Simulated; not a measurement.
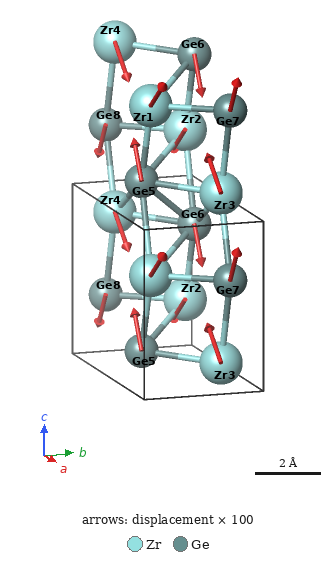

A relaxation of crystalline ZrGe (set up in Pnma). The starting structure is drawn; red arrows show the displacements (the part carried along by the change of the cell is left out), magnified 100 times.

The picture is a ball-and-stick view of the cell of the calculation, repeated 1 × 1 × 2 with one cell outlined, seen slightly off an axis.

Theory: DFT PBE, scalar-relativistic, plane waves, PAW.

Input
```yaml
crystal:
  lattice:
    - [7.09613323, 0.0, 0.0]
    - [0.0, 3.9151113, 0.0]
    - [0.0, 0.0, 5.41275167]
  atoms:
    - { symbol: Zr, position: [0.67607986, 0.25, 0.63088799] }
    - { symbol: Zr, position: [0.32392014, 0.75, 0.36911201] }
    - { symbol: Zr, position: [0.82392014, 0.75, 0.13088799] }
    - { symbol: Zr, position: [0.17607986, 0.25, 0.86911201] }
    - { symbol: Ge, position: [0.54831824, 0.25, 0.15219289] }
    - { symbol: Ge, position: [0.45168176, 0.75, 0.84780711] }
    - { symbol: Ge, position: [0.95168176, 0.75, 0.65219289] }
    - { symbol: Ge, position: [0.04831824, 0.25, 0.34780711] }
basis:
  ecutwfc: 420
kpoints:
  mp_grid: { grid: [6, 10, 8] }
hamiltonian:
  xc: pbe
scf:
  occupations: { method: gaussian, width: 0.1 }
output:
  forces: true
  stress: true
  eigenvalues: true
  write_density: true
  write_potential: true
  elf: true
  volumetric_format: npy
relax:
  adjacent_minimum: "off"
  f_tol: 0.01
  max_steps: 80
  cell: { stress_tol: 0.05 }
```

Launched with:
```bash
dft run input.yaml --threads 1 --pin off --max-ram 2560MiB --backend cpu --events-out ev --progress --plain --runs-dir out
```

### What happened in the run?

The largest moves relative to the cell, 0.017 Å, are those of Zr1, Zr2, Zr3 and Zr4. Zr2 goes along [−1 0 −1]. By element the largest moves are Zr 0.017 Å, Ge 0.015 Å. Cell: a 7.096 → 7.106 Å (+0.1 %), b 3.915 → 3.943 Å (+0.7 %), c 5.413 → 5.423 Å (+0.2 %). Volume +1.1 %. Some distances before and after: Zr1–Zr2 3.476 → 3.516 Å, Ge5–Ge6 2.649 → 2.673 Å, Zr1–Ge5 2.964 → 2.978 Å, Zr1–Ge5 (another image) 2.745 → 2.755 Å. The space group stays Pnma (No. 62). After 3 accepted moves (5 points after the start) the energy has fallen by 1.1 meV per atom. The largest force component goes from 0.047 to 0.0095 eV/Å. The pressure goes from 1.27 to 0.01 GPa. The line search rejected the trial step at point 1 of the run, counted from 0. At 1 point the geometry stayed and the basis and grid were re-selected for the new cell (energy shift of less than 0.05 meV per atom at most each time).

The PBE cell relaxation behind this (8 atoms in its input) needed 12 min of wall time on one thread of Intel Xeon at 2.7 GHz, with a peak memory of 1 GiB. The host was shared, so the time is rough. The program was a development build.
